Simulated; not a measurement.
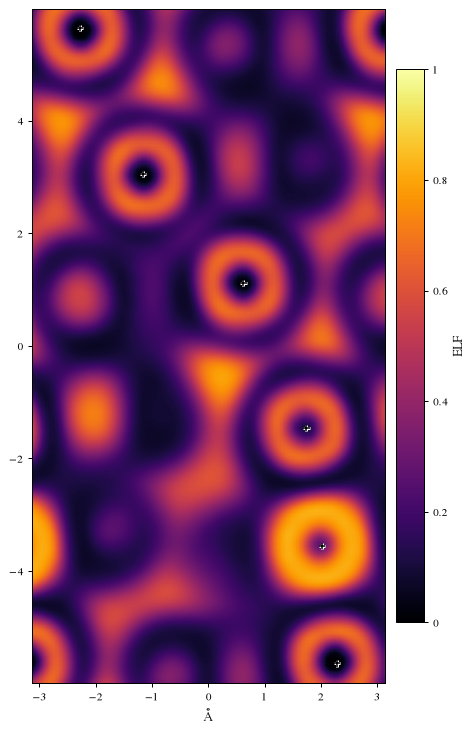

The ELF on a plane through atoms (crosses mark nuclei in the plane).

Computed with DFT PBEsol, scalar-relativistic, plane waves, PAW.

Candidates:
A. Ti$_{2}$O, a = 2.95 Å, b = 5.57 Å, c = 11.33 Å, α = 84.92°, β = 84.02°, γ = 74.63°. Space group P-1; not relaxed (largest force 1.9 eV/Å); computed without spin polarisation.
B. NaAg$_{2}$, a = 7.34 Å, b = 7.34 Å, c = 7.34 Å, α = 90.00°, β = 90.00°, γ = 90.00°. Space group Fd-3m; computed pressure about 20 GPa in this cell.
C. Cu, a = 3.56 Å, b = 3.56 Å, c = 3.56 Å, α = 90.00°, β = 90.00°, γ = 90.00°. Space group Fm-3m; computed without spin polarisation.

**Which candidate gave the map?**

Candidate A: Ti$_{2}$O on the (100) plane of the conventional cell, which holds Ti and O. Ti–O (2.11 Å): the ELF peaks at about 0.80 in the valence shell of O, 0.6 Å from its nucleus, and is about 0.10 at the midpoint (no localised pair shows between them). Ti–Ti (2.64 Å): the ELF is about 0.25 at the midpoint: no localised pair shows between them.

Run times: 3 timed runs behind this took 2.3 s to 3.8 min of wall time each, on 1 to 4 threads of Arm Neoverse V1 or Intel Xeon 6975P-C (Granite Rapids). The hosts were shared, so the times are rough. The program was a development build.
